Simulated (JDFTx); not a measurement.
**Energy of AlN along an even scaling of the cell**

System: AlN (F-43m, 2 atoms in the cell).
Method: Kohn-Sham DFT of a periodic cell, PBEsol, PseudoDojo-SR-PBEsol-0.4.1-standard, no spin polarisation (JDFTx 1.7.0 (patched build)).

The 7 runs differ only in the geometry, by an even scaling of the cell at fixed fractional positions. The structure derives from a Materials Project entry.

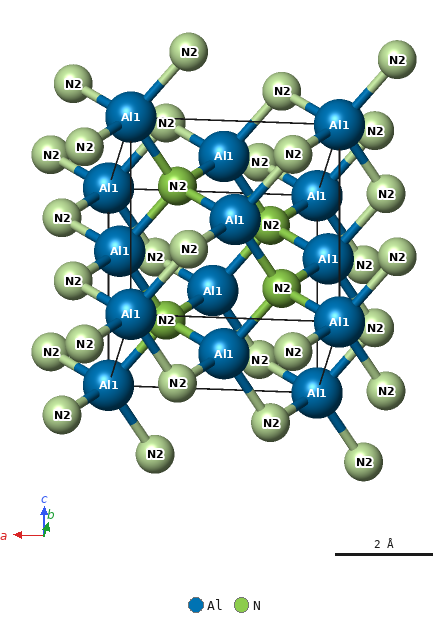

Figure 1. The structure of run 4 (ball-and-stick view of the cell 4 times as large as that of the calculation, set on its symmetry axes, seen at an oblique angle; neighbours outside the cell are drawn fainter; atoms are numbered from 1 in the order of the input).

## Input of run 4
```
lattice \
    0.0000000000     4.1271496856     4.1271496856 \
    4.1271496856     0.0000000000     4.1271496856 \
    4.1271496856     4.1271496856     0.0000000000
coords-type Cartesian
ion Al     0.0000000000     0.0000000000     0.0000000000 1
ion N      2.0635748428     2.0635748428     2.0635748428 1

ion-species pseudo/Al.upf
ion-species pseudo/N.upf
elec-cutoff 42 336
elec-ex-corr gga-PBEsol
kpoint-folding 10 10 10
elec-smearing Fermi 0.0018374661
elec-n-bands 9
electronic-SCF nIterations 100 energyDiffThreshold 1e-09
electronic-minimize nIterations 30 energyDiffThreshold 1e-7
forces-output-coords Cartesian

dump-name run.$VAR
dump End Ecomponents EigStats BandEigs Kpoints Forces Stress
```

Command:
```bash
jdftx -c 1 -i AlN.in -o AlN.out
```

Run 6 differs from it as follows:
```diff
-    0.0000000000     4.1271496856     4.1271496856 \
-    4.1271496856     0.0000000000     4.1271496856 \
-    4.1271496856     4.1271496856     0.0000000000
+    0.0000000000     4.1814605149     4.1814605149 \
+    4.1814605149     0.0000000000     4.1814605149 \
+    4.1814605149     4.1814605149     0.0000000000
-ion N      2.0635748428     2.0635748428     2.0635748428 1
+ion N      2.0907302575     2.0907302575     2.0907302575 1
```

## Results, with one run withheld

| run | volume per atom (Å³) | free energy per atom, from the lowest run given (meV) | pressure (GPa) | gap on the mesh (eV) |
| --- | --- | --- | --- | --- |
| 1 | 9.792 | 31.37 | 15.55 | 3.22 |
| 2 | 10.001 | 14.61 | 10.30 | 3.21 |
| 3 | 10.209 | 4.35 | 5.54 | 3.20 |
| 4 | 10.417 | 0.00 | 1.22 | 3.19 |
| 5 | 10.626 | 1.00 | −2.70 | 3.18 |
| 6 | 10.834 | ? | ? | ? |
| 7 | 11.042 | 17.10 | −9.48 | 3.16 |

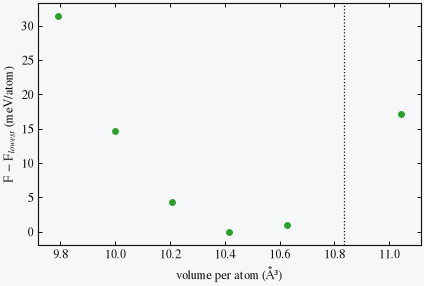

Figure 2. Free energy per atom of the runs given; the dotted line marks run 6.

Fit the runs given and predict run 6.

A cubic polynomial in V^(−2/3) (the Birch–Murnaghan form), fitted to the 6 runs given, misses them by at most 0.02 meV per atom. With x = V^(−2/3) − 0.21077 Å⁻², it reads F = 1.0673 + 1331.8 x + 3.3813e+05 x² − 1.8406e+05 x³ (meV per atom). At run 6 it gives 6.84 meV per atom, and the run itself gives 6.85. The slope of the fit gives a pressure −dF/dV of −6.26 GPa there, and the run prints −6.25 GPa. The fit has its minimum at 10.481 Å³ per atom, where V d²F/dV² gives 201 GPa: the bulk modulus at this level, since symmetry fixes the shape and the positions. The gap on the mesh goes, without turning, from 3.22 eV in run 1 to 3.16 eV in run 7; run 6 has 3.17 eV. These are gaps of this functional on this mesh, which can miss the band edges; they aren't the measured gap.

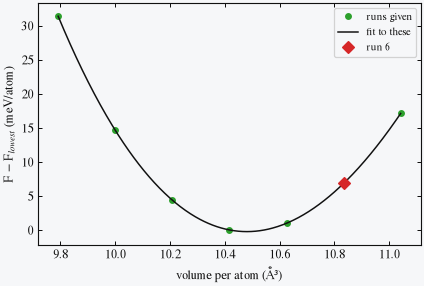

Figure 3. The fit and the withheld run.

## Some lines of the output (run 6)
```
[...]
unit cell volume = 146.222
     Etot =      -12.1565636520671685
        F =      -12.1565636520671685
	HOMO-LUMO gap: +0.116441
	Optical gap  : +0.138874 at state 0 ( [ +0.000000 +0.000000 +0.000000 ] spin 0 )
```

Time and hardware: 7 timed runs behind this (PBEsol equation of state; inputs of 2 atoms) needed 23 to 25 s of wall time each (median 24 s), on one thread of AMD EPYC 9R14 (Zen 4). The hosts were shared with other jobs, which can slow a run.
